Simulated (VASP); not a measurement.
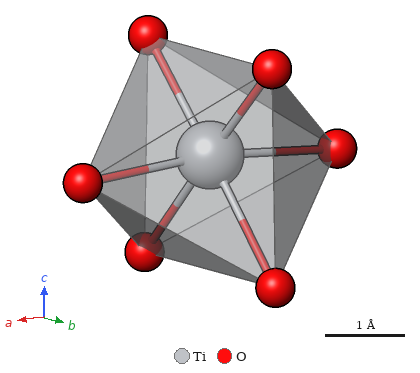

Coordination of Ti in BaTiO3 (Amm2). Shape measures S are computed against regular polyhedra or, for capped shapes, the nearer of the equal-edge and equal-bond forms. Origin: an entry of the Crystallography Open Database, as set up for an electronic-structure calculation.

Question: What geometry does the central atom have?

Answer: TiO6: an essentially ideal octahedron (coordination number 6, S = 0.08; next best trigonal prism, S = 15.7).

Question: How long are the bonds?

Answer: 2 × Ti–O 1.93 Å, 2 × Ti–O 2.00 Å and 2 × Ti–O 2.09 Å. The next neighbour, not counted, lies at 3.42 Å.

Run time: the PBEsol single point behind this (5 atoms in its input) needed 49 s of wall time on 2 MPI ranks of Intel Xeon Platinum 8488C (Sapphire Rapids). The host was shared with other jobs, which can slow a run.
